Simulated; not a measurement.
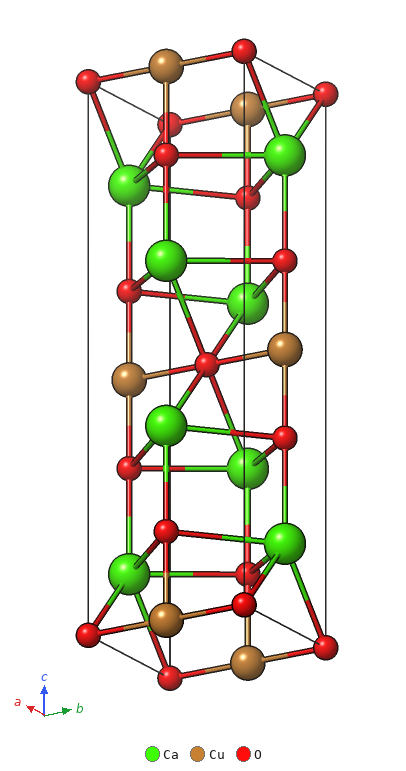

We look at a ball-and-stick model of the crystal from a general direction. The conventional unit cell is outlined; an atom on or near a face, edge or corner is repeated at each equivalent position.

The cell is given by a = 3.255 Å, b = 3.788 Å, c = 12.135 Å, α = 90.00°, β = 90.00°, γ = 90.00°.

Contacts drawn as bonds: Ca–O up to 2.92 Å, Cu–O up to 2.45 Å (cut-off distances).

Question: Find the formula by counting the atoms in the cell.

Answer: Ca₂CuO₃. The cell holds 4 Ca, 2 Cu, 6 O, counting shared atoms by their share.

Question: State the lattice type.

Answer: Body-centred orthorhombic.

Question: Which of the 230 space groups is it?

Answer: Immm (No. 71), with Ca on 4j, Cu on 2d, O on 2a and O on 4j.

Question: How far does the bonding extend?

Answer: With all bonds counted the structure is a three-dimensional framework. Leaving out the bonds to Ca, what remains is CuO3 chains along [010].

Origin of the cell: a structure listed in the Materials Project. Earlier steps of the study may have refined or changed the cell and positions. The program was used for an electronic-structure calculation on it.

Timing: the PBE single point behind this (6 atoms in its input) needed 17 s of wall time on one thread of Arm Neoverse V1, with a peak memory of 0.45 GiB. Launch command: `dft run input.yaml --threads 1 --pin off --max-ram 2560MiB --backend cpu --events-out ev --progress --plain --runs-dir out`. The host was shared, and the program was a development build.
